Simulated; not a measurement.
**Ti₃Al₅: a changed input and its effect**

System: Ti₃Al₅ (P4/mmm, 8 atoms in the cell).
Method of run 1: DFT PBEsol, scalar-relativistic, plane waves, PAW, no spin polarisation.

The structure derives from a Materials Project entry. Text and figures count atoms from 1; the logs count them from 0 in places.

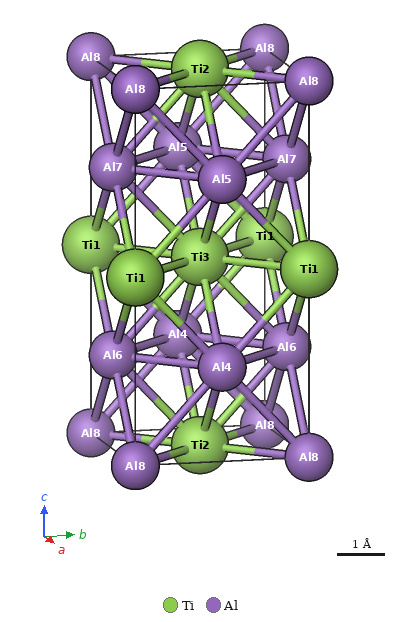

Fig. 1: The input geometry (ball-and-stick view of the cell of the calculation, seen slightly off an axis; atoms are numbered from 1 in the order of the input). An atom can appear more than once, as a periodic image.

## Input, run 1
```yaml
crystal:
  lattice:
    - [3.89538318, 0.0, 0.0]
    - [0.0, 3.89538318, 0.0]
    - [0.0, 0.0, 8.32602421]
  atoms:
    - { symbol: Ti, position: [0.0, 0.0, 0.5] }
    - { symbol: Ti, position: [0.5, 0.5, 0.0] }
    - { symbol: Ti, position: [0.5, 0.5, 0.5] }
    - { symbol: Al, position: [0.0, 0.5, 0.25048797] }
    - { symbol: Al, position: [0.0, 0.5, 0.74951203] }
    - { symbol: Al, position: [0.5, 0.0, 0.25048797] }
    - { symbol: Al, position: [0.5, 0.0, 0.74951203] }
    - { symbol: Al, position: [0.0, 0.0, 0.0] }
basis:
  ecutwfc: 420
kpoints:
  mp_grid: { grid: [6, 6, 2] }
hamiltonian:
  xc: pbesol
scf:
  occupations: { method: gaussian, width: 0.1 }
output:
  forces: true
  stress: true
  eigenvalues: true
```

Command:
```bash
dft run input.yaml --threads 2 --pin off --max-ram 5120MiB --backend cpu --events-out ev --progress --plain --runs-dir out
```

Hardware: 2 threads of Intel Xeon (Granite Rapids), 32 GiB of memory available, shared host.

## Output, shortened to warnings, some set-up lines, iterations and results (run 1)
```
Basis set: ecut = 420 eV, 2483 PW (Γ), exchange–correlation on 54×54×120 points (8 copies of the dense FFT grid, shifted against one another)
Symmetry: 16 space group operations
k-points: 20 of 72
Initial density: superposition of atomic densities (neutral atoms: chi_scale 0, normalization atom), corrected by the library's trained network
[...]
SCF iter   1: F=—  HF=-10047.676815 eV  |F-HF|=—  |Δ(HF+E_count)|=         —  Δρ=1.33e-2  dr2=7.05e-1  ethr=1.77e-3  ⟨swp⟩=6.4  Hψ=3093  notcnv=0
SCF iter   2: F=—  HF=-10047.642835 eV  |F-HF|=—  |Δ(HF+E_count)|=   3.40e-2  Δρ=5.92e-3  dr2=1.59e-1  ethr=1.38e-3  ⟨swp⟩=2.0  Hψ=927  notcnv=0  defer=15
SCF iter   3: F=—  HF=-10047.633205 eV  |F-HF|=—  |Δ(HF+E_count)|=   9.63e-3  Δρ=7.12e-4  dr2=9.00e-4  ethr=3.12e-4  ⟨swp⟩=2.0  Hψ=693  notcnv=0  defer=26
SCF iter   4: F=—  HF=-10047.633092 eV  |F-HF|=—  |Δ(HF+E_count)|=   1.12e-4  Δρ=1.70e-4  dr2=9.60e-5  ethr=1.77e-6  ⟨swp⟩=2.1  Hψ=859  notcnv=0  defer=26
SCF iter   5: F=—  HF=-10047.633059 eV  |F-HF|=—  |Δ(HF+E_count)|=   3.28e-5  Δρ=4.70e-5  dr2=4.42e-6  ethr=1.88e-7  ⟨swp⟩=2.0  Hψ=885  notcnv=0  defer=35
SCF iter   6: F=—  HF=-10047.633059 eV  |F-HF|=—  |Δ(HF+E_count)|=   6.57e-7  Δρ=1.22e-5  dr2=2.90e-7  ethr=8.66e-9  ⟨swp⟩=2.5  Hψ=1021  notcnv=0  defer=35
SCF iter   7: F=-10047.633059 eV  HF=-10047.633059 eV  |F-HF|=2.84e-9  |Δ(HF+E_count)|=   4.97e-8  Δρ=2.02e-6  dr2=5.80e-9  ethr=1.96e-10  ⟨swp⟩=10.1  Hψ=2731  notcnv=0
SCF 1 converged in 7 iterations: F = -10047.633059 eV  dr2 = 5.80e-9
SCF converged after 7 iterations
Free energy (F): -10047.633059 eV
Harris-Foulkes:  -10047.633059 eV  (|F-HF|=2.84e-9)
Internal energy: -10047.598247 eV  (E = F + TS)
E sigma→0 (E₀):  -10047.615653 eV
Entropy (-TS):   -0.034812 eV (-4.351 meV/atom)
Fermi energy:    10.449567 eV
--- Per-component energies (eV) ---
  E_band       = -476.845527
  E_kinetic    = 938.878934
  E_local      = -3684.572481  (includes V_loc(G=0)·N_el)
  E_nonlocal   = 83.006086
  E_hartree    = 1616.531505
  E_xc         = -490.206578
  E_vxc        = -514.337707  (∫ρ·V_xc dr)
  E_paw        = -5343.728368  (= ΣΔE_a)
  E_vpaw       = -532.884715  (= ΣTr[D̂ρ^β])
  E_aug_tail   = 0.000348  (compensation charges beyond the density's cutoff)
  E_ewald      = -3168.021540
  E_core_change = 0.513848  (= ΣΔE_core)
  E_smearing   = -0.034812  (= −TS)
  E_closure    = -0.000000  (closes the sum)
  Σ components = -10047.633059   (vs F -10047.633059, Δ=0.00e0)
--- Forces (eV/Å), atoms counted from 1 ---
  atom   1  Ti     0.00000000     0.00000000     0.00000000
  atom   2  Ti     0.00000000     0.00000000     0.00000000
  atom   3  Ti     0.00000000     0.00000000     0.00000000
  atom   4  Al     0.00000000     0.00000000     0.10824397
  atom   5  Al     0.00000000     0.00000000    -0.10824397
  atom   6  Al     0.00000000     0.00000000     0.10824397
  atom   7  Al     0.00000000     0.00000000    -0.10824397
  atom   8  Al    -0.00000000    -0.00000000     0.00000000
  max |Σ_I F_I| component: 1.39e-17 eV/Å
--- Stress (GPa, compression-positive) ---
       -1.179617       0.000000       0.000000
        0.000000      -1.179617       0.000000
        0.000000       0.000000      -1.120234
  P = ⅓ Tr σ = -1.1598 GPa (-11.598 kbar)
```

Run 2 used a changed input.

## The two runs side by side

| quantity | run 1 | run 2 |
| --- | --- | --- |
| outcome | converged | converged |
| free energy per atom (eV) | −1255.9541 | −1255.9588 |
| energy per atom, smearing taken to zero (eV) | −1255.9520 | −1255.9571 |
| gap on the mesh (eV) | 0.00 | 0.00 |
| pressure (GPa) | −1.16 | −1.22 |
| largest force (eV/Å) | 0.108 | 0.133 |
| SCF iterations | 7 | 7 |
| irreducible k-points | 20 | 63 |
| plane waves at Γ | 2483 | 2483 |
| wall time (shared host) | 1.6 s | 4.7 s |

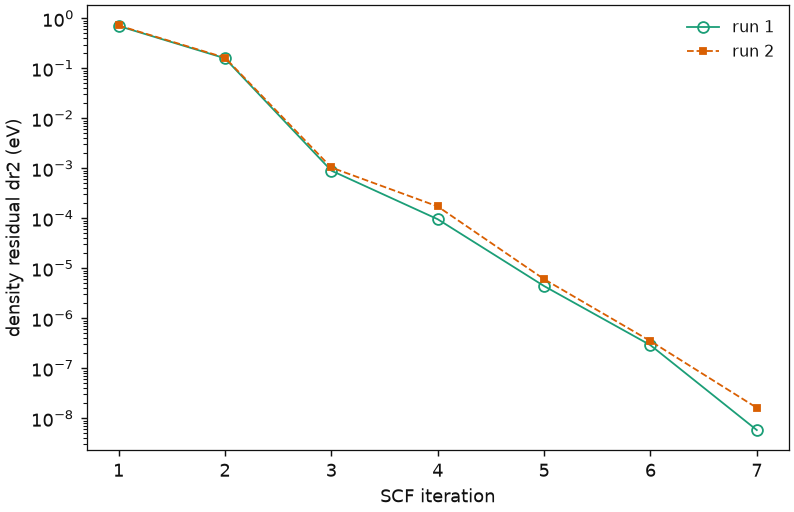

Fig. 2: Convergence of the two runs: density residual dr2 against the SCF iteration. Run 1 takes 7 iterations in all, and run 2 takes 7.

Which change of the input explains these differences?

The change (lines with − go, lines with + come):
```diff
-  mp_grid: { grid: [6, 6, 2] }
+  mp_grid: { grid: [10, 10, 4] }
+  populations: true
```

The free energy of run 2 is 4.6 meV per atom lower, which measures how much it depends on this numerical setting. The largest force goes from 0.108 to 0.133 eV/Å. The number of SCF iterations is the same. The irreducible k-points go from 20 to 63.

## Output, shortened to warnings, some set-up lines, iterations and results (run 2)
```
Basis set: ecut = 420 eV, 2483 PW (Γ), exchange–correlation on 54×54×120 points (8 copies of the dense FFT grid, shifted against one another)
Symmetry: 16 space group operations
k-points: 63 of 400
Initial density: superposition of atomic densities (neutral atoms: chi_scale 0, normalization atom), corrected by the library's trained network
[...]
SCF iter   1: F=—  HF=-10047.715878 eV  |F-HF|=—  |Δ(HF+E_count)|=         —  Δρ=1.31e-2  dr2=7.21e-1  ethr=1.77e-3  ⟨swp⟩=6.7  Hψ=9992  notcnv=0
SCF iter   2: F=—  HF=-10047.680099 eV  |F-HF|=—  |Δ(HF+E_count)|=   3.58e-2  Δρ=5.74e-3  dr2=1.64e-1  ethr=1.41e-3  ⟨swp⟩=2.0  Hψ=2946  notcnv=0  defer=69
SCF iter   3: F=—  HF=-10047.670304 eV  |F-HF|=—  |Δ(HF+E_count)|=   9.80e-3  Δρ=8.30e-4  dr2=1.04e-3  ethr=3.22e-4  ⟨swp⟩=2.0  Hψ=2157  notcnv=0  defer=104
SCF iter   4: F=—  HF=-10047.670167 eV  |F-HF|=—  |Δ(HF+E_count)|=   1.37e-4  Δρ=1.89e-4  dr2=1.73e-4  ethr=2.03e-6  ⟨swp⟩=2.0  Hψ=2656  notcnv=0  defer=104
SCF iter   5: F=—  HF=-10047.670144 eV  |F-HF|=—  |Δ(HF+E_count)|=   2.33e-5  Δρ=4.92e-5  dr2=6.07e-6  ethr=3.39e-7  ⟨swp⟩=2.0  Hψ=2494  notcnv=0  defer=104
SCF iter   6: F=—  HF=-10047.670127 eV  |F-HF|=—  |Δ(HF+E_count)|=   1.75e-5  Δρ=1.50e-5  dr2=3.50e-7  ethr=1.19e-8  ⟨swp⟩=2.1  Hψ=2881  notcnv=0  defer=121
SCF iter   7: F=-10047.670127 eV  HF=-10047.670127 eV  |F-HF|=1.22e-8  |Δ(HF+E_count)|=   7.05e-8  Δρ=3.31e-6  dr2=1.62e-8  ethr=1.96e-10  ⟨swp⟩=9.3  Hψ=8783  notcnv=0
SCF 1 converged in 7 iterations: F = -10047.670127 eV  dr2 = 1.62e-8
SCF converged after 7 iterations
Free energy (F): -10047.670127 eV
Harris-Foulkes:  -10047.670127 eV  (|F-HF|=1.22e-8)
Internal energy: -10047.643234 eV  (E = F + TS)
E sigma→0 (E₀):  -10047.656680 eV
Entropy (-TS):   -0.026892 eV (-3.362 meV/atom)
Fermi energy:    10.476968 eV
--- Per-component energies (eV) ---
  E_band       = -477.304697
  E_kinetic    = 938.746899
  E_local      = -3684.025647  (includes V_loc(G=0)·N_el)
  E_nonlocal   = 82.944227
  E_hartree    = 1616.084590
  E_xc         = -490.199289
  E_vxc        = -514.327307  (∫ρ·V_xc dr)
  E_paw        = -5343.686671  (= ΣΔE_a)
  E_vpaw       = -532.816570  (= ΣTr[D̂ρ^β])
  E_aug_tail   = 0.000348  (compensation charges beyond the density's cutoff)
  E_ewald      = -3168.021540
  E_core_change = 0.513848  (= ΣΔE_core)
  E_smearing   = -0.026892  (= −TS)
  E_closure    = 0.000000  (closes the sum)
  Σ components = -10047.670127   (vs F -10047.670127, Δ=0.00e0)
--- Forces (eV/Å), atoms counted from 1 ---
  atom   1  Ti     0.00000000     0.00000000     0.00000000
  atom   2  Ti     0.00000000     0.00000000     0.00000000
  atom   3  Ti     0.00000000    -0.00000000     0.00000000
  atom   4  Al     0.00000000     0.00000000     0.13285703
  atom   5  Al     0.00000000     0.00000000    -0.13285703
  atom   6  Al     0.00000000     0.00000000     0.13285703
  atom   7  Al     0.00000000     0.00000000    -0.13285703
  atom   8  Al    -0.00000000    -0.00000000     0.00000000
  max |Σ_I F_I| component: 1.02e-28 eV/Å
--- Stress (GPa, compression-positive) ---
       -1.222714       0.000000       0.000000
        0.000000      -1.222714       0.000000
        0.000000       0.000000      -1.219348
  P = ⅓ Tr σ = -1.2216 GPa (-12.216 kbar)
--- Löwdin populations: 8 sites ---
  site symbol       q [e]
     0     Ti     11.5289
     1     Ti     11.5088
     2     Ti     11.5273
     3     Al      3.2521
     4     Al      3.2521
     5     Al      3.2521
     6     Al      3.2521
     7     Al      3.1022
  spilling = 0.006359 (of n_electrons = 51.000000)
```
